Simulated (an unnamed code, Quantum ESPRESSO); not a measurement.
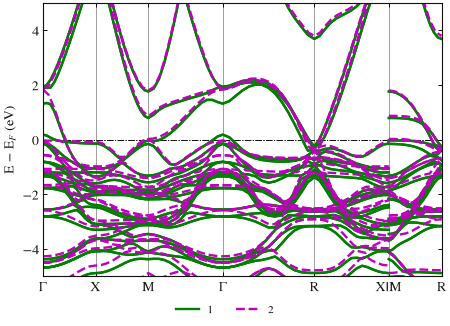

Band structures of PtCu$_{3}$, space group Pm-3m (No. 221), 4 atoms in the cell (cubic a = 3.710 Å), by two methods on the same cell. Each is counted from its own Fermi level.

Which curve is which? The methods: PBEsol (Quantum ESPRESSO), PBEsol+SOC (unnamed code).

1 is PBEsol+SOC (unnamed code); 2 is PBEsol (Quantum ESPRESSO). PBEsol+SOC (unnamed code) gives a metal and PBEsol (Quantum ESPRESSO) gives a metal. Spin-orbit coupling splits levels that are degenerate without it.

Settings. PBEsol+SOC (unnamed code): unnamed-code PAW, spin-orbit coupling, no magnetisation, 7×7×7 k mesh, 420 eV cutoff, Fermi-Dirac smearing of 0.05 eV (unnamed code). PBEsol (Quantum ESPRESSO): PseudoDojo 0.4.1 SR PBEsol standard, no spin polarisation, no spin-orbit coupling, 6×6×6 k mesh, 1252 eV cutoff, Fermi-Dirac smearing of 0.05 eV (Quantum ESPRESSO 7.5).

The two runs differ in program as well. PBEsol+SOC (unnamed code): the PAW data sets were made with another functional. The cell is at −6 GPa in PBEsol+SOC.

Wall times with 4 atoms in the input: PBEsol band structure with spin-orbit coupling in the unnamed code, 55 s on 2 threads of Arm Neoverse V2 (time covers all that its run computed). The hosts were shared, and the unnamed code was a development build.
